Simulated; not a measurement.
# Mending a single-point calculation on Ge

System: Ge (C2, 4 atoms in the cell).
Method of the first run: DFT, PBE, plane waves, PAW.

The structure derives from a Materials Project entry. Text and figures count atoms from 1; the logs count them from 0 in places.

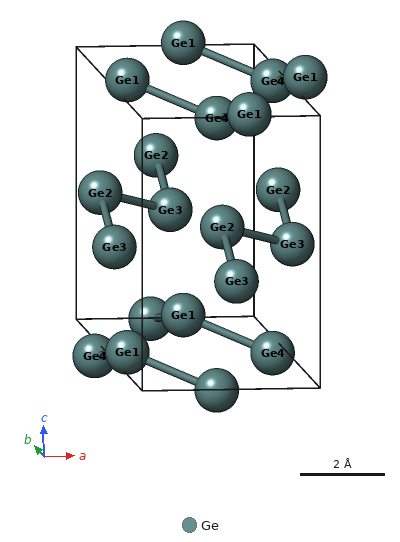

Fig. 1: The structure (ball-and-stick view of the cell 2 times as large as that of the calculation, set on its symmetry axes, seen slightly off an axis; bonded neighbours outside the cell are drawn too; atoms are numbered from 1 in the order of the input).

**The input, the first run**
```yaml
crystal:
  lattice:
    - [4.3666429682, 0.0, 0.0958621085]
    - [-2.1833214841, 3.413404261, -0.0479310543]
    - [0.1582530832, 0.0, 6.7225883363]
  atoms:
    - { symbol: Ge, position: [0.6408920117, 0.3544729885, 0.0562312598] }
    - { symbol: Ge, position: [0.3073753559, 0.6455270115, 0.5498163113] }
    - { symbol: Ge, position: [0.7135809769, 0.3544729885, 0.4437687402] }
    - { symbol: Ge, position: [0.3381516556, 0.6455270115, 0.9501836887] }
basis:
  ecutwfc: 420
kpoints:
  mp_grid: { grid: [12, 12, 6] }
hamiltonian:
  xc: pbe
scf:
  occupations: { method: gaussian, width: 0.1 }
  NELM: 60
  max_iter: 75
output:
  forces: true
  eigenvalues: true
  stress: true
```

Command:
```bash
dft run input.yaml --threads 1 --pin off --max-ram 1331MiB --backend cpu --events-out ev --progress --plain --runs-dir out
```

Hardware: 1 CPU thread, shared host.

**Output (the first run)**
```
Error: YAML parse error: error: line 19 column 3: unknown field `NELM`, expected one of max_iter, algorithm, n_extra_bands, self_checks, convergence, lower_state_search, omitted_lower_state_checks, lower_solution_reach, mixing, occupations, eigensolver, initial_density, exx
  --> <input>:19:3
   |
17 | scf:
18 |   occupations: { method: gaussian, width: 0.1 }
19 |   NELM: 60
   |   ^ unknown field `NELM`, expected one of max_iter, algorithm, n_extra_bands, self_checks, convergence, lower_state_search, omitted_lower_state_checks, lower_solution_reach, mixing, occupations, eigensolver, initial_density, exx
20 |   max_iter: 75
21 | output:
   |
```

Diagnose this run and give a change of the input that cures it.

Answer. This input holds a deliberate fault: a keyword of another program (`scf.NELM`). The program refused the input: “YAML parse error: error: line 19 column 3: unknown field `NELM`, expected one of max_iter, algorithm, n_extra_bands, self_checks, convergence, lower_state_search, omitted_lower_state_checks, lower_solution_reach, mixing, occupations, eigensolver, initial_density, exx --> <input>:19:3 | 17 | scf: 18 | occupations: { …”

A run of the same system that converges differs from this input as follows (lines with − go, lines with + come):
```diff
-  NELM: 60
-  max_iter: 75
```

**Output, shortened to warnings, some set-up lines, iterations and results (the second run)**
```
Basis set: ecut = 420 eV, 1961 PW (Γ), exchange–correlation on 60×60×90 points (8 copies of the dense FFT grid, shifted against one another)
Symmetry: 2 space group operations
k-points: 242 of 864 (time reversal used)
Initial density: superposition of atomic densities (neutral atoms: chi_scale 0, normalization atom), corrected by the library's trained network
[...]
SCF iter   1: F=—  HF=-17179.071826 eV  |F-HF|=—  |Δ(HF+E_count)|=         —  Δρ=1.36e-3  dr2=2.50e-3  ethr=1.77e-3  ⟨swp⟩=5.7  Hψ=31482  notcnv=0
SCF iter   2: F=—  HF=-17179.070692 eV  |F-HF|=—  |Δ(HF+E_count)|=   1.13e-3  Δρ=7.00e-4  dr2=7.81e-4  ethr=4.47e-6  ⟨swp⟩=2.0  Hψ=16955  notcnv=0
SCF iter   3: F=—  HF=-17179.070418 eV  |F-HF|=—  |Δ(HF+E_count)|=   2.74e-4  Δρ=1.66e-4  dr2=5.67e-5  ethr=1.40e-6  ⟨swp⟩=2.0  Hψ=14701  notcnv=0
SCF iter   4: F=—  HF=-17179.070409 eV  |F-HF|=—  |Δ(HF+E_count)|=   9.81e-6  Δρ=5.02e-5  dr2=6.28e-6  ethr=1.01e-7  ⟨swp⟩=3.0  Hψ=14740  notcnv=0
SCF iter   5: F=—  HF=-17179.070408 eV  |F-HF|=—  |Δ(HF+E_count)|=   1.02e-6  Δρ=1.15e-5  dr2=2.61e-7  ethr=1.12e-8  ⟨swp⟩=3.0  Hψ=14855  notcnv=0
SCF iter   6: F=-17179.070408 eV  HF=-17179.070408 eV  |F-HF|=1.42e-8  |Δ(HF+E_count)|=   1.35e-7  Δρ=3.57e-6  dr2=1.22e-8  ethr=1.79e-10  ⟨swp⟩=7.1  Hψ=31113  notcnv=0
SCF 1 converged in 6 iterations: F = -17179.070408 eV  dr2 = 1.22e-8
SCF converged after 6 iterations
Free energy (F): -17179.070408 eV
Harris-Foulkes:  -17179.070408 eV  (|F-HF|=1.42e-8)
Internal energy: -17179.066135 eV  (E = F + TS)
E sigma→0 (E₀):  -17179.068271 eV
Entropy (-TS):   -0.004273 eV (-1.068 meV/atom)
Fermi energy:    7.233017 eV
--- Per-component energies (eV) ---
  E_band       = -662.630822
  E_kinetic    = 441.105719
  E_local      = -10179.715469  (includes V_loc(G=0)·N_el)
  E_nonlocal   = 1670.516440
  E_hartree    = 4453.341267
  E_xc         = -300.012864
  E_vxc        = -255.264400  (∫ρ·V_xc dr)
  E_paw        = -8076.320579  (= ΣΔE_a)
  E_vpaw       = -1245.953704  (= ΣTr[D̂ρ^β])
  E_aug_tail   = 0.001221  (compensation charges beyond the density's cutoff)
  E_ewald      = -5187.981868
  E_smearing   = -0.004273  (= −TS)
  E_closure    = -0.000000  (closes the sum)
  Σ components = -17179.070408   (vs F -17179.070408, Δ=0.00e0)
--- Forces (eV/Å), atoms counted from 1 ---
  atom   1  Ge     2.13046767    -0.83387009     0.91004779
  atom   2  Ge     2.03880501     0.83387287     1.16141065
  atom   3  Ge    -2.13046767    -0.83387009    -0.91004779
  atom   4  Ge    -2.03880501     0.83387287    -1.16141065
  max |Σ_I F_I| component: 5.56e-6 eV/Å
--- Stress (GPa, compression-positive) ---
       -0.541458       0.000000       0.823876
        0.000000       0.530575      -0.000000
        0.823875      -0.000000      -3.630270
  P = ⅓ Tr σ = -1.2137 GPa (-12.137 kbar)
```

**The two runs side by side**

| quantity | the first run | the second run |
| --- | --- | --- |
| outcome | refused | converged |
| free energy per atom (eV) | – | −4294.7676 |
| gap on the mesh (eV) | – | 0.00 |
| pressure (GPa) | – | −1.21 |
| volume per atom (Å³) | – | 25.04 |
| largest force (eV/Å) | – | 2.490 |
| SCF iterations | – | 6 |
| irreducible k-points | – | 242 |
| plane waves at Γ | – | 1961 |
